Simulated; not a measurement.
System: K.

```
K
1.0
    10.01196    0.00000    0.00000
     0.00000   10.01196    0.00000
     0.00000    0.00000    4.29557
K
1
Direct
  0.00000 0.00000 0.00000
```

Space group P4/mmm; a cell that goes back to a database of computed crystals (as listed there, or changed since), not necessarily the ambient phase.

The calculation used an electronic-structure code, Kohn-Sham DFT of a periodic cell, PBE, built-in PAW.

**What can the converged valence pseudo-density and electron localisation function tell about the bonding?**

K–K (4.30 Å): the density is about 0.03 e/Å³ at the midpoint; the ELF reaches about 0.55 near the midpoint: no shared electron pair shows on this line.

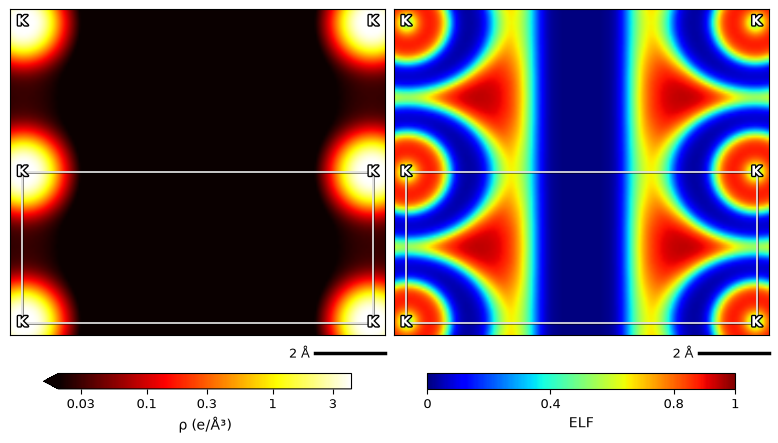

Computed valence pseudo-density and electron localisation function on the (100) plane of the conventional cell, in this order. 

Core electrons are frozen (PAW), and the valence fields are smoothed inside the atomic spheres.

Cost: the PBE single point behind this took 2.5 s (wall time) on 2 threads of Arm Neoverse V1, with a peak memory of 0.46 GiB. The host was shared, so the time is rough. The program was a development build.
